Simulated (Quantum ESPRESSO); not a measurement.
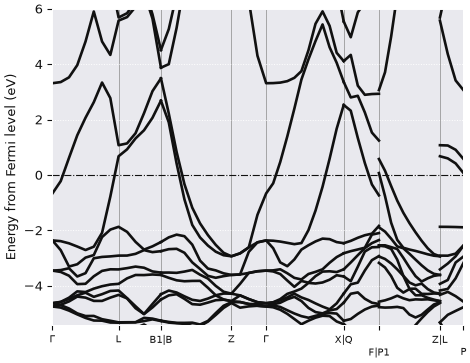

Band structure. Energies are counted from the Fermi level.

System: AuAg, space group R-3m, 2 atoms in the primitive cell.

```cif
data_structure
_symmetry_space_group_name_H-M 'R-3m:H'
_symmetry_Int_Tables_number 166
_cell_length_a 2.9152
_cell_length_b 2.9152
_cell_length_c 14.1919
_cell_angle_alpha 90.000
_cell_angle_beta 90.000
_cell_angle_gamma 120.000
_cell_volume 104.45
loop_
_atom_site_label
_atom_site_type_symbol
_atom_site_symmetry_multiplicity
_atom_site_Wyckoff_symbol
_atom_site_fract_x
_atom_site_fract_y
_atom_site_fract_z
_atom_site_occupancy
Au1 Au 3 b 0.66667 0.33333 0.83333 1
Ag1 Ag 3 a 0.00000 0.00000 0.00000 1
```

Quantum ESPRESSO; PBEsol, PseudoDojo 0.4 SR PBEsol stringent, no spin polarisation, no spin-orbit coupling, 11×11×11 k mesh, 1116 eV cutoff, Fermi-Dirac smearing of 0.05 eV.

### Does this material conduct, going by its bands?

A metal: 2 bands cross the Fermi level along this path.

### Which levels at L lie nearest to the Fermi level?

At L the nearest levels lie 1.87 eV below and 0.68 eV above the Fermi level.

Spin-orbit coupling is left out, which matters for Au. The cell is at −5 GPa in this functional. The cell comes from a database of computed structures, and whether it is the stable form of this composition wasn't checked. Bands are joined in order of energy, so crossings between the computed points show as kinks or gaps. In reduced coordinates of the cell that was run, L is (0.5, 0, 0), B1 is (0.5, 0.188, −0.188), B is (0.812, 0.5, 0.188), Z is (0.5, 0.5, 0.5), X is (0.344, 0, −0.344), Q is (0.656, 0.344, 0), F is (0.5, 0.5, 0), P1 is (0.656, 0.656, 0.188) and P is (0.812, 0.344, 0.344).

Time and hardware: the PBEsol band structure behind this (2 atoms in its input) took 5 min of wall time on 2 MPI ranks of Arm Neoverse V2. The host was shared with other jobs, which can slow a run. Quantum ESPRESSO was version 7.5.
